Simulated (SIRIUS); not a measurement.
**Energy of WC along an even scaling of the cell**

System: WC (P-6m2, 2 atoms in the cell).
Method: Kohn-Sham DFT of a periodic cell, PBEsol, dojo-sr-pbesol-0.4.1-standard, no spin polarisation (SIRIUS 7.12.0).

The 7 runs differ only in the geometry, by an even scaling of the cell at fixed fractional positions. The structure derives from an entry of the Crystallography Open Database.

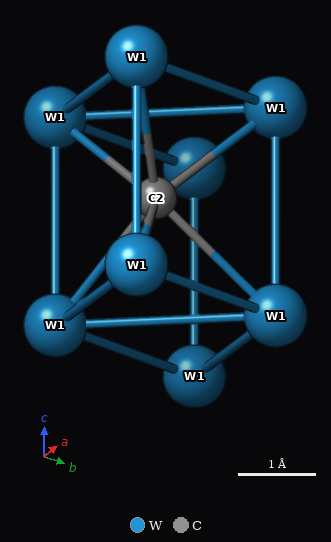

Figure 1. The structure of run 4 (ball-and-stick view of the cell of the calculation, seen at an oblique angle; atoms are numbered from 1 in the order of the input). An atom can appear more than once, as a periodic image.

**Input of run 4**
```
{
  "control": {
    "processing_unit": "cpu",
    "verbosity": 2,
    "num_bands_to_print": 16,
    "print_forces": true,
    "print_stress": true
  },
  "parameters": {
    "electronic_structure_method": "pseudopotential",
    "xc_functionals": ["XC_GGA_X_PBE_SOL", "XC_GGA_C_PBE_SOL"],
    "gk_cutoff": 9.1,
    "pw_cutoff": 18.2,
    "ngridk": [10, 10, 9],
    "shiftk": [0, 0, 0],
    "smearing": "fermi_dirac",
    "smearing_width": 0.0018374661,
    "num_bands": 16,
    "num_mag_dims": 0,
    "num_dft_iter": 100,
    "energy_tol": 1e-08,
    "density_tol": 1e-06
  },
  "iterative_solver": {
    "type": "davidson",
    "min_tolerance": 1e-10
  },
  "mixer": {
    "type": "anderson",
    "beta": 0.7,
    "max_history": 8
  },
  "settings": {
    "tol_ne": 1e-10,
    "pseudo_grid_cutoff": 6.5
  },
  "unit_cell": {
    "lattice_vectors": [
      [5.492488981225, 0.0, 0.0],
      [-2.746244490612, 4.756634987748, 0.0],
      [0.0, 0.0, 5.360397125113]
    ],
    "atom_coordinate_units": "lattice",
    "atom_types": ["W", "C"],
    "atom_files": {
      "C": "C.json",
      "W": "W.json"
    },
    "atoms": {
      "W": [
        [0.0, 0.0, 0.0]
      ],
      "C": [
        [0.6666666667, 0.3333333333, 0.5]
      ]
    }
  }
}
```

Command:
```bash
upf_to_json C.upf
upf_to_json W.upf
OMP_NUM_THREADS=1 sirius.scf --input=sirius.json --output=out.json --task=0
```

Run 5 differs from it as follows:
```diff
-      [5.492488981225, 0.0, 0.0],
-      [-2.746244490612, 4.756634987748, 0.0],
-      [0.0, 0.0, 5.360397125113]
+      [5.528864140441, 0.0, 0.0],
+      [-2.764432070315, 4.788136799724, 0.0],
+      [0.0, 0.0, 5.395897478328]
```

**Results, with one run withheld**

```csv
run,volume per atom (Å³),"free energy per atom, from the lowest run given (meV)",pressure (GPa)
1,9.754,40.03,24.98
2,9.961,14.36,14.61
3,10.169,1.44,5.28
4,10.376,0.00,−3.12
5,10.584,?,?
6,10.791,27.04,−17.45
7,10.999,53.54,−23.55
```

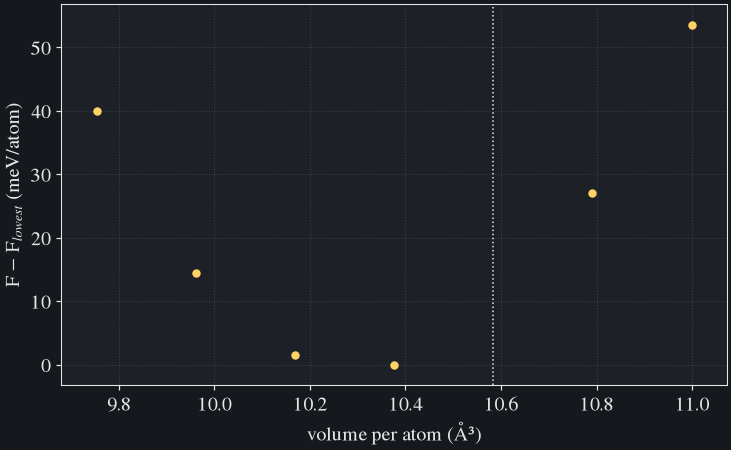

Figure 2. Free energy per atom of the runs given; the dotted line marks run 5.

What should run 5 give?

A cubic polynomial in V^(−2/3) (the Birch–Murnaghan form), fitted to the 6 runs given, misses them by at most 0.01 meV per atom. With x = V^(−2/3) − 0.21088 Å⁻², it reads F = −0.62456 − 501.69 x + 6.653e+05 x² + 6.1795e+05 x³ (meV per atom). At run 5 it gives 8.93 meV per atom, and the run itself gives 8.88. The slope of the fit gives a pressure −dF/dV of −10.58 GPa there, and the run prints −10.67 GPa. The two needn't agree exactly: the fit is approximate, and the printed stress is taken on a finite basis. The fit has its minimum at 10.299 Å³ per atom, where V d²F/dV² gives 411 GPa. Cell shape and fractional positions are held, so this is the stiffness under even scaling; the relaxed bulk modulus wasn't computed.

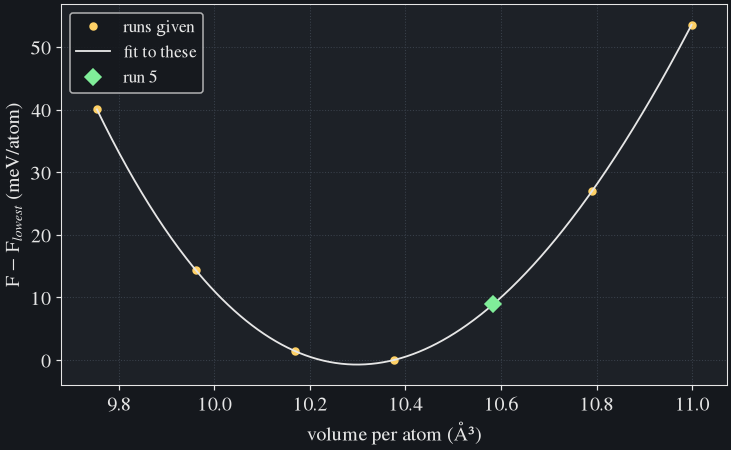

Figure 3. The fit and the withheld run.

**Some lines of the output (run 5)**
```
[...]
[find] Total energy                   :     -81.85350381 (Ha),    -163.70700761 (Ry)
[find] Free energy (E-TS)             :     -81.85357102 (Ha),    -163.70714204 (Ry)
[find] Efermi                         :       0.73252051
[find] Total energy                   :     -81.85350389 (Ha),    -163.70700779 (Ry)
[find] Free energy (E-TS)             :     -81.85357106 (Ha),    -163.70714212 (Ry)
[find] Efermi                         :       0.73252360
[find] Total energy                   :     -81.85350391 (Ha),    -163.70700782 (Ry)
[find] Free energy (E-TS)             :     -81.85357107 (Ha),    -163.70714214 (Ry)
[find] Efermi                         :       0.73252316
[find] Total energy                   :     -81.85350391 (Ha),    -163.70700783 (Ry)
[find] Free energy (E-TS)             :     -81.85357107 (Ha),    -163.70714215 (Ry)
[find] Efermi                         :       0.73252309
[find] Efermi                         :       0.73252290
[find] Total energy                   :     -81.85350392 (Ha),    -163.70700783 (Ry)
```

Notes: Spin–orbit coupling is left out, which matters for W.

Time and hardware: 7 timed runs behind this (PBEsol single point; inputs of 2 atoms) took 51 to 61 s of wall time each (median 53 s), on one thread of Intel Xeon Platinum 8259CL (Skylake/Cascade Lake). The hosts were shared with other jobs.
